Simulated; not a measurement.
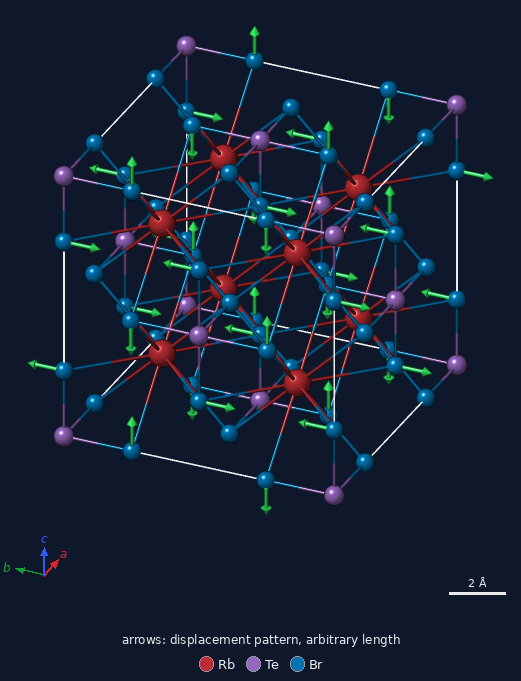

The lowest optical mode of a crystal of Rb$_{2}$TeBr$_{6}$, space group Fm-3m (No. 225), at the zone centre. Displacements are drawn as green arrows; their common scale and sign are arbitrary. Style: ball-and-stick. Shown: the conventional cell (4 times the calculation's cell), from a free direction. Lengths and directions refer to the drawn axes.

Method: DFT PBEsol, scalar-relativistic, plane waves, PAW.

Input
```yaml
crystal:
  lattice:
    - [0.0, 5.3576092999, 5.3576092999]
    - [5.3576092999, 0.0, 5.3576092999]
    - [5.3576092999, 5.3576092999, 0.0]
  atoms:
    - { symbol: Rb, position: [0.75, 0.75, 0.75] }
    - { symbol: Rb, position: [0.25, 0.25, 0.25] }
    - { symbol: Te, position: [0.0, 0.0, 0.0] }
    - { symbol: Br, position: [0.7478914782, 0.2521085218, 0.7478914782] }
    - { symbol: Br, position: [0.2521085218, 0.2521085218, 0.7478914782] }
    - { symbol: Br, position: [0.7478914782, 0.7478914782, 0.2521085218] }
    - { symbol: Br, position: [0.2521085218, 0.7478914782, 0.2521085218] }
    - { symbol: Br, position: [0.2521085218, 0.7478914782, 0.7478914782] }
    - { symbol: Br, position: [0.7478914782, 0.2521085218, 0.2521085218] }
basis:
  ecutwfc: 420
kpoints:
  mp_grid: { grid: [6, 6, 6] }
hamiltonian:
  xc: pbesol
scf:
  occupations: { method: gaussian, width: 0.05 }
output:
  eigenvalues: true
phonons:
  method: fd
  supercell: [1, 1, 1]
  amplitude: 0.02
  eigenvectors: true
  dielectric: false
```

Launched with:
```bash
dft run input.yaml --threads 2 --pin off --max-ram 5120MiB --backend cpu --events-out ev --progress --plain --runs-dir out
```

Frequencies are those without the non-analytic (LO–TO) term.

### Is the structure stable against all modes at this point?

No. This is the T₁g mode (triply degenerate; one member of the set is drawn) at 2.1i meV, the lowest optical level, silent by symmetry (neither infrared- nor Raman-active). The Rb and Te atoms stay at rest; atoms of one kind move against one another, with no net shift of their sublattice. The frequency is imaginary, so the structure is unstable against this distortion. Freezing in the drawn pattern lowers the space group from Fm-3m to I4/m (No. 87).

Cost: a run of the PBEsol phonon calculation behind this took 43 s of wall time on 2 threads of AMD EPYC 9R45 (Zen 5), with a peak memory of 1.1 GiB. The host was shared, and the program was a development build.
